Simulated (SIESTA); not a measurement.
# A series of single points on SiO₂

System: SiO₂ (I4/mmm, 12 atoms in the cell).
Method: Kohn-Sham DFT of a periodic cell, LDA, PseudoDojo 0.4 standard, converted to PSML, no spin polarisation (SIESTA 5.4.2).

The 7 runs differ only in the geometry, by an even scaling of the cell at fixed fractional positions. The structure derives from a Materials Project entry.

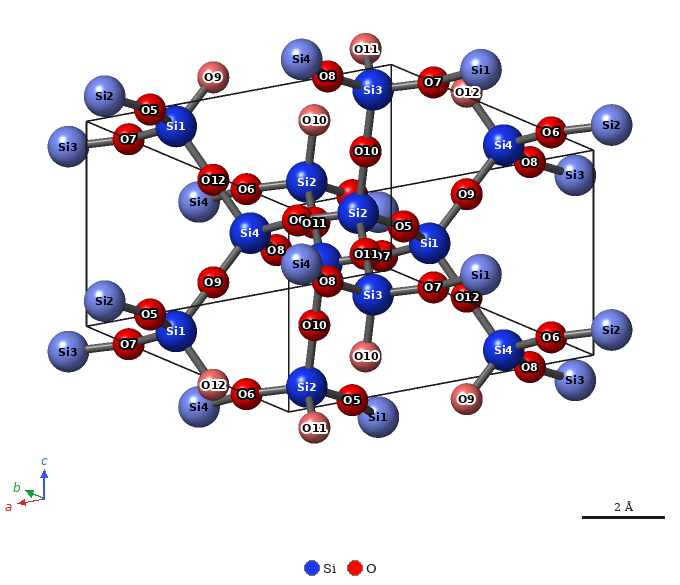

Figure 1. The structure of run 4 (ball-and-stick view of the cell 2 times as large as that of the calculation, set on its symmetry axes, seen at an oblique angle; neighbours outside the cell are drawn fainter; atoms are numbered from 1 in the order of the input). An atom can appear more than once, as a periodic image.

**Input of run 4**
```
SystemName                      SiO2
SystemLabel                     SiO2
NumberOfSpecies                 2
NumberOfAtoms                   12
%block ChemicalSpeciesLabel
  1  14 Si
  2   8 O
%endblock ChemicalSpeciesLabel

LatticeConstant                 1.0 Ang
%block LatticeVectors
    -4.4720405200     4.4720405200     2.6117703500
     4.4720405200    -4.4720405200     2.6117703500
     4.4720405200     4.4720405200    -2.6117703500
%endblock LatticeVectors
AtomicCoordinatesFormat         Fractional
%block AtomicCoordinatesAndAtomicSpecies
     0.8231114200     0.8231114200     0.6462228400  1  Si
     0.1768885800     0.8231114200     0.0000000000  1  Si
     0.8231114200     0.1768885800     0.0000000000  1  Si
     0.1768885800     0.1768885800     0.3537771600  1  Si
     0.0000000000     0.7914513400     0.7914513400  2  O
     0.2085486600     0.0000000000     0.2085486600  2  O
     0.7914513400     0.0000000000     0.7914513400  2  O
     0.0000000000     0.2085486600     0.2085486600  2  O
     0.0000000000     0.0000000000     0.5000000000  2  O
     0.5000000000     0.0000000000     0.0000000000  2  O
     0.0000000000     0.5000000000     0.0000000000  2  O
     0.5000000000     0.5000000000     0.5000000000  2  O
%endblock AtomicCoordinatesAndAtomicSpecies

%block kgrid.MonkhorstPack
    4   0   0  0.0
    0   4   0  0.0
    0   0   4  0.0
%endblock kgrid.MonkhorstPack
XC.Functional                   LDA
XC.Authors                      PW92
PAO.BasisSize                   DZP
PAO.EnergyShift                 0.003 Ry
Mesh.Cutoff                     800 Ry
OccupationFunction              FD
ElectronicTemperature           0.05 eV
MaxSCFIterations                120
SCF.MustConverge                false
SCF.Mixer.Method                Pulay
SCF.Mixer.Weight                0.25
SCF.Mixer.History               8
SCF.DM.Tolerance                5.0e-05
SCF.H.Tolerance                 1.0e-03 eV
WriteForces                     true
Charge.Mulliken                 end
```

Command:
```bash
siesta SiO2.fdf > SiO2.out 2>&1
```

Run 5 differs from it as follows:
```diff
-    -4.4720405200     4.4720405200     2.6117703500
-     4.4720405200    -4.4720405200     2.6117703500
-     4.4720405200     4.4720405200    -2.6117703500
+    -4.5016575455     4.5016575455     2.6290673465
+     4.5016575455    -4.5016575455     2.6290673465
+     4.5016575455     4.5016575455    -2.6290673465
```

**Results, with one run withheld**

```csv
run,volume per atom (Å³),"free energy per atom, from the lowest run given (meV)",pressure (GPa),gap on the mesh (eV)
1,16.366,36.43,10.79,6.97
2,16.715,17.00,7.16,6.91
3,17.063,5.09,3.86,6.80
4,17.411,0.00,0.88,6.62
5,17.759,?,?,?
6,18.108,7.76,−4.28,6.13
7,18.456,19.54,−6.51,5.88
```

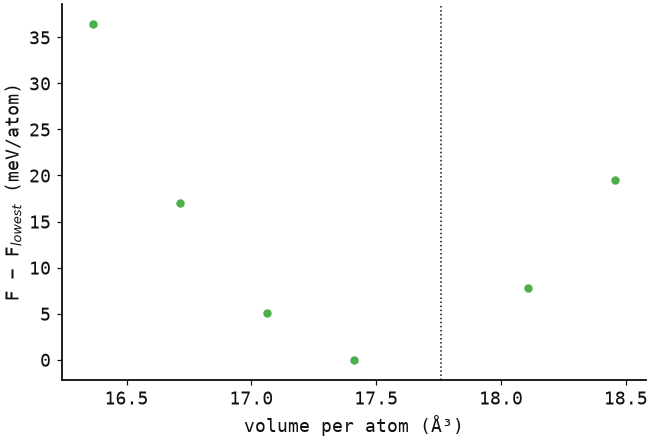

Figure 2. Free energy per atom of the runs given; the dotted line marks run 5.

Estimate the energy of run 5 from the others.

A cubic polynomial in V^(−2/3) (the Birch–Murnaghan form), fitted to the 6 runs given, misses them by at most 0.01 meV per atom. With x = V^(−2/3) − 0.14934 Å⁻², it reads F = 0.63594 + 1708.6 x + 7.7441e+05 x² − 4.7742e+05 x³ (meV per atom). At run 5 it gives 1.06 meV per atom, and the run itself gives 1.08. The slope of the fit gives a pressure −dF/dV of −1.82 GPa there, and the run prints −1.82 GPa. The fit has its minimum at 17.521 Å³ per atom, where V d²F/dV² gives 139 GPa. Cell shape and fractional positions are held, so this is the stiffness under even scaling; the relaxed bulk modulus wasn't computed. The gap on the mesh goes, without turning, from 6.97 eV in run 1 to 5.88 eV in run 7; run 5 has 6.38 eV. These are gaps of this functional on this mesh, which can miss the band edges; they aren't the measured gap.

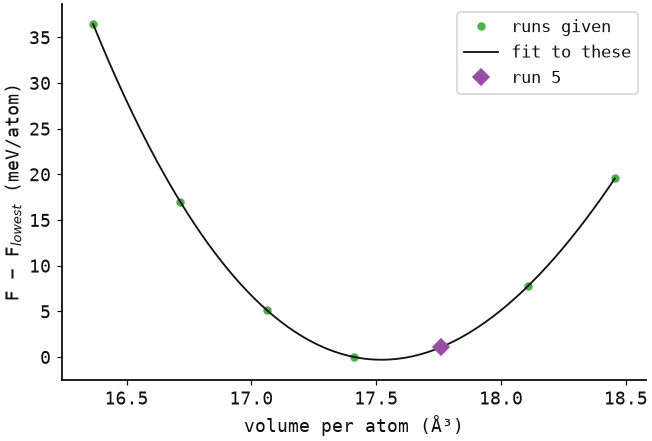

Figure 3. The fit and the withheld run.

**Some lines of the output (run 5)**
```
[...]
outcell: Cell volume (Ang**3)        :    213.1114
stepf: Fermi-Dirac step function
siesta: Etot    =     -4054.720243
siesta: FreeEng =     -4054.720243
        iscf     Eharris(eV)        E_KS(eV)     FreeEng(eV)     dDmax    Ef(eV) dHmax(eV)
siesta: E_KS(eV) =            -4069.0366
siesta: E_KS - E_eggbox =     -4069.0366
siesta: Etot    =     -4069.036572
siesta: FreeEng =     -4069.036572
siesta:         Fermi =      -5.806557
siesta: Cell volume =        213.111365 Ang**3
    Orbital volume contribution        =           6.775405 eV
```

Notes: Points of doubt noted for this run: mulliken charges of long orbitals. With a small basis of atomic orbitals these values can differ much from converged plane-wave results.

Timing: 7 timed runs behind this (LDA single point; inputs of 12 atoms) took 2.1 to 2.7 min of wall time each (median 2.3 min), on one thread of Intel Xeon 6975P-C (Granite Rapids). The hosts were shared, so the times are rough.
